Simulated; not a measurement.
HW4S8F (slab)

```cif
data_structure
_symmetry_space_group_name_H-M 'P 1'
_symmetry_Int_Tables_number 1
_cell_length_a 6.3144
_cell_length_b 6.3144
_cell_length_c 21.5393
_cell_angle_alpha 90.000
_cell_angle_beta 90.000
_cell_angle_gamma 120.000
_cell_volume 743.75
loop_
_atom_site_label
_atom_site_type_symbol
_atom_site_fract_x
_atom_site_fract_y
_atom_site_fract_z
_atom_site_occupancy
S1 S 0.66667 0.33333 0.37141 1
S2 S 0.66667 0.83333 0.37141 1
S3 S 0.16667 0.33333 0.37141 1
S4 S 0.16667 0.83333 0.37141 1
W1 W 0.33362 0.16732 0.44465 1
W2 W 0.33376 0.66623 0.44456 1
W3 W 0.83338 0.16663 0.44470 1
W4 W 0.83268 0.66638 0.44465 1
S5 S 0.66675 0.33325 0.51798 1
S6 S 0.66646 0.83326 0.51794 1
S7 S 0.16674 0.33354 0.51794 1
S8 S 0.16707 0.83293 0.51741 1
F1 F 0.02848 0.97032 0.64760 1
H1 H 0.09595 0.90490 0.61993 1
```

Level of theory: DFT PBE+D3(BJ), scalar-relativistic, plane waves, PAW.

**What will maps of the valence pseudo-density show?**

F–H (0.94 Å): ρ is about 4.5 e/Å³ halfway.
W–S (2.41 Å): ρ is about 0.63 e/Å³ halfway.

**Does the calculation make it a metal, or give it a gap?**

It is gapped, with a Kohn–Sham gap of 1.9 eV on the k-point mesh, an upper bound to the gap of this method.

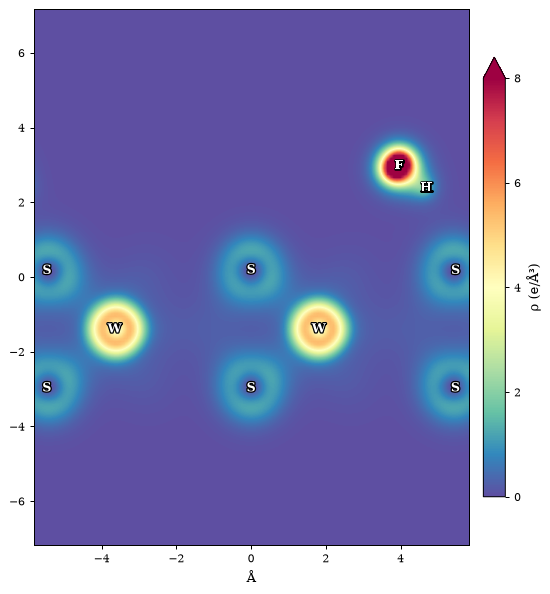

Computed valence pseudo-density on the (110) plane of the calculation cell, a cut from vacuum to vacuum. 

In a PAW calculation such maps are meaningful between the atoms, not at the nuclei.

The PBE+D3(BJ) single point behind this (14 atoms in its input) needed 11 s of wall time on 2 threads of Intel Xeon Platinum 8488C (Sapphire Rapids), with a peak memory of 1.1 GiB. Command: `dft run input.yaml --threads 2 --pin off --max-ram 6144MiB --backend cpu --events-out ev --progress --plain --runs-dir out`. The host was shared, and the program was a development build.
